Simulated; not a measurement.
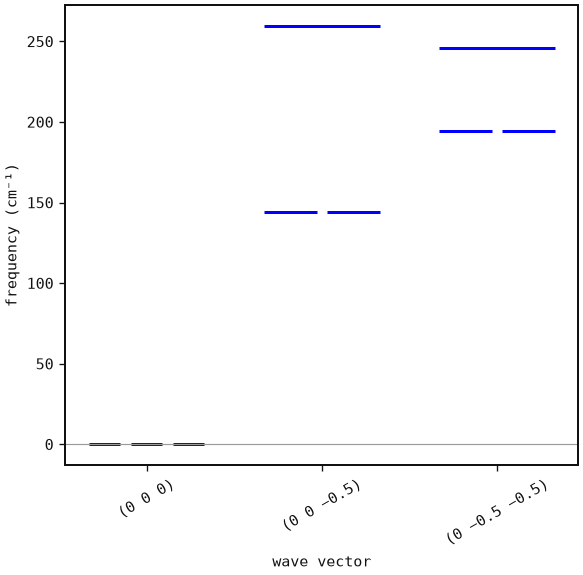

Plotted: phonon frequencies at several wave vectors (in fractions of the reciprocal vectors of the given cell). Imaginary frequencies are drawn as negative.

How it was computed, with an electronic-structure code: harmonic phonon frequencies at the irreducible points of a q mesh with atoms at rest in the given cell, q in fractions of the reciprocal cell vectors, no long-range term at q = 0, imaginary frequencies are negative, the first points where there are many; plane waves with PAW datasets. Level: PBEsol, no spin polarisation.

Q: For which of these solids was it computed?
A. Rh, Fm-3m (No. 225), 13.3 Å³/atom
B. Ir, Fm-3m (No. 225), 14.4 Å³/atom
C. Au, Fm-3m (No. 225), 17.4 Å³/atom

A: A, Rh: modes from 0.0 to 259.6 cm⁻¹. The others give: Ir, modes from 0.0 to 188.1 cm⁻¹; Au, modes from 0.0 to 143.8 cm⁻¹.

For Au, limits of the calculation: metal sensitive to the k mesh.

For Ir, limits of the calculation: metal sensitive to the k mesh.

For Rh, limits of the calculation: metal sensitive to the k mesh.

Cost: 3 timed runs behind this (PBEsol phonon) needed 52 to 83 s of wall time each, on one thread of AMD EPYC 7R43 (Zen 3) or Intel Xeon 6975P-C (Granite Rapids). The hosts were shared with other jobs. The program was a development build.
